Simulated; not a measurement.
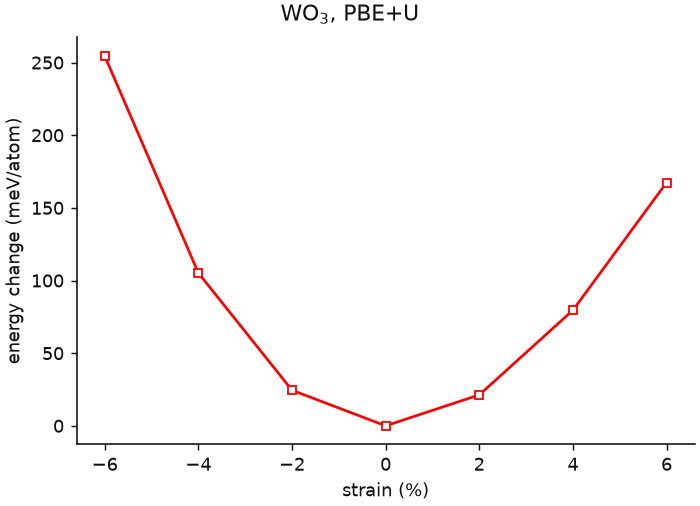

The picture above shows the energy change against strain for WO₃, space group Pm-3m (No. 221).

Starting cell:
```xyz
4
Lattice="3.8272 0.0000 0.0000 0.0000 3.8272 0.0000 0.0000 0.0000 3.8272" Properties=species:S:1:pos:R:3 pbc="T T T"
W     0.0000    0.0000    0.0000
O     0.0000    0.0000    1.9136
O     0.0000    1.9136    0.0000
O     1.9136    0.0000    0.0000
```

Method: energy, stress and cell of a relaxed crystal along a series of strains, atoms and what the cell freedom names relaxed within the symmetry; plane waves with PAW datasets, Γ-centred k mesh; energies extrapolated to zero smearing. Level: PBE, no spin polarisation. Hubbard U_eff: W d 6.2 eV.

- wave cutoff: 420 eV
- k mesh: 8×8×8
- occupations: Gaussian
- smearing width: 0.02 eV
- strain kind: biaxial in the ab plane
- cell freedom: length and tilt of c free

From this curve and the settings, what does the calculation give for the band gap, volume change and c/a at the same points?

The band gap stays open and runs from 1.129 eV at strain −6 % to 0.658 eV at 6 %. The volume change rises from −10.77 % at strain −6 % to 11.51 % at 6 %. The c/a falls from 1.0743 at strain −6 % to 0.9363 at 6 %.

```csv
strain (%),band gap (eV),volume change (%),c/a
-6,1.129,-10.77,1.0743
-4,1.114,-7.26,1.0483
-2,1.093,-3.67,1.0235
0,1.061,0.00,1.0000
2,0.918,3.75,0.9777
4,0.784,7.59,0.9564
6,0.658,11.51,0.9363
```

Note: a crossing between the sampled k points may be missed.

Wall times with 4 atoms in the input: PBE+U single point, 4.6 s on one thread of Arm Neoverse V1; PBE+U cell relaxation (6 runs), 30 to 45 s each on one thread of Intel Xeon Platinum 8488C (Sapphire Rapids). Launch command: `dft run input.yaml --threads 1 --pin off --max-ram 2560MiB --backend cpu --events-out ev --progress --plain --runs-dir out`. This isn't a like-for-like benchmark. The hosts were shared, and the program was a development build.
